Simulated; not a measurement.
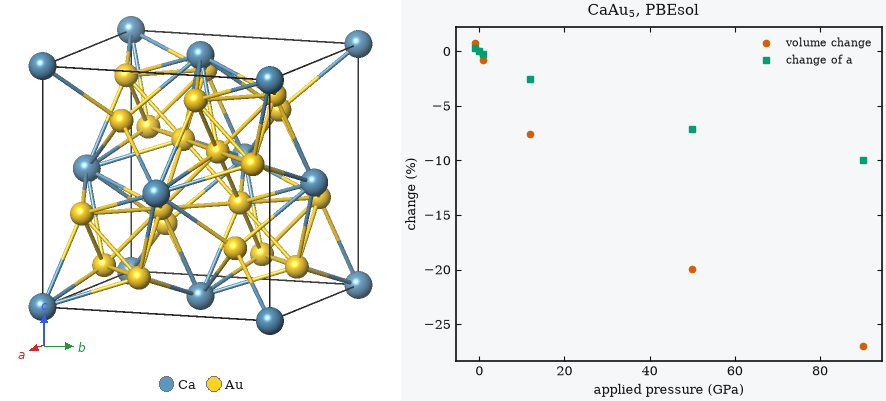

The plot gives the computed volume change and change of a against applied pressure for CaAu₅, space group F-43m (No. 216). The conventional cell is drawn beside the plot.

Cell as given: a = 5.459 Å, b = 5.459 Å, c = 5.459 Å, α = 60.00°, β = 60.00°, γ = 60.00°; 6 atoms.

Calculation: volume, enthalpy and cell of a crystal along a series of hydrostatic pressures at zero temperature, keeping its symmetry; changes are against the given cell; the k mesh follows the cell and the gap; plane waves with PAW datasets, Γ-centred k mesh. Level: PBEsol, no spin polarisation.

wave cutoff 420 eV; occupations Gaussian; k mesh at zero pressure 8×8×8; smearing width at zero pressure 0.1 eV.

The change of b equals the change of a; the change of c equals the change of a.

The points at applied pressure 4 GPa and 25 GPa are left out of the plot. What values does the calculation give there?

```csv
applied pressure (GPa),volume change (%),change of a (%)
4,-2.98,-1.00
25,-12.99,-4.53
```

Note: far from the equilibrium volume.

Time and hardware: 8 timed runs behind this (inputs of 6 atoms) needed 75 s to 2.4 min of wall time each (median 85 s), on one thread of Arm Neoverse V1. Of these: PBEsol cell relaxation, 96 s. The hosts were shared with other jobs. The program was a development build.
